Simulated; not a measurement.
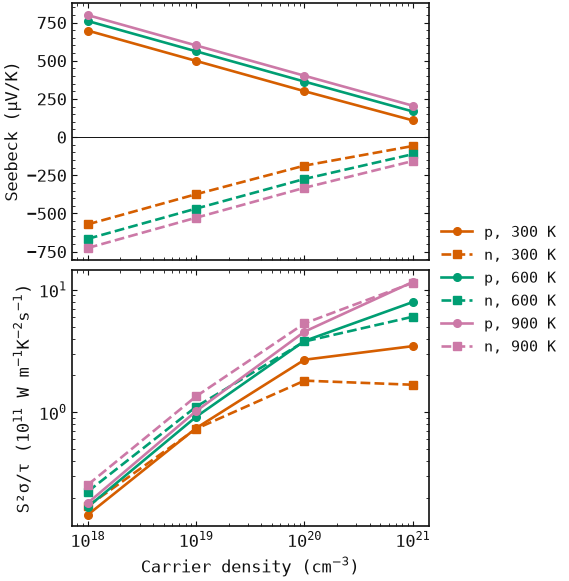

Seebeck coefficient and power factor over the relaxation time against doping (rigid bands, constant relaxation time, mean of three directions).

The input:

```
crystal:
  lattice:
    - [1.2530563199, 0.7234524036, 3.2939237328]
    - [-1.2530563199, 0.7234524036, 3.2939237328]
    - [0.0, -1.4469048072, 3.2939237328]
  atoms:
    - { symbol: B, position: [0.9996973421, 0.9996973421, 0.9996973421] }
    - { symbol: "N", position: [0.3327356579, 0.3327356579, 0.3327356579] }
basis:
  ecutwfc: 420
kpoints:
  mp_grid: { grid: [12, 12, 12] }
hamiltonian:
  xc: pbe
  dispersion: d3bj
scf:
  occupations: { method: gaussian, width: 0.02 }
output:
  eigenvalues: true
  states_by_energy: {}
checkpoint:
  read: start.run
  write: ck
  compress: false
  write_wavefunctions: false
  write_every: 100000
```

Run as:
```bash
dft run input.yaml --threads 1 --pin off --max-ram 3072MiB --backend cpu --events-out ev --progress --plain --runs-dir out
```

Q: What are the Seebeck coefficients at 300 K and 10¹⁹ cm⁻³, and what do they say about the bands?

A: At 300 K and 10¹⁹ cm⁻³ the Seebeck coefficient is 499 μV/K for holes and −374 μV/K for electrons; the larger size for holes shows the larger density-of-states mass of the valence band.

Q: How does the Seebeck coefficient move with doping and temperature?

A: At 300 K it goes from 697 to 109 μV/K for holes and from −571 to −58 μV/K for electrons between 10¹⁸ cm⁻³ and 10²¹ cm⁻³, so its size falls as carriers are added. At 10¹⁹ cm⁻³ the hole value goes from 499 to 600 μV/K on heating to 900 K.

The bands are interpolated from a finite k mesh, so the values are approximate.

The run behind this (2 atoms in its input, 2 SCF iterations) took 2.5 min (wall time) on one thread of Arm Neoverse V2, with a peak memory of 0.73 GiB. The host was shared with other jobs. The program was a development build.
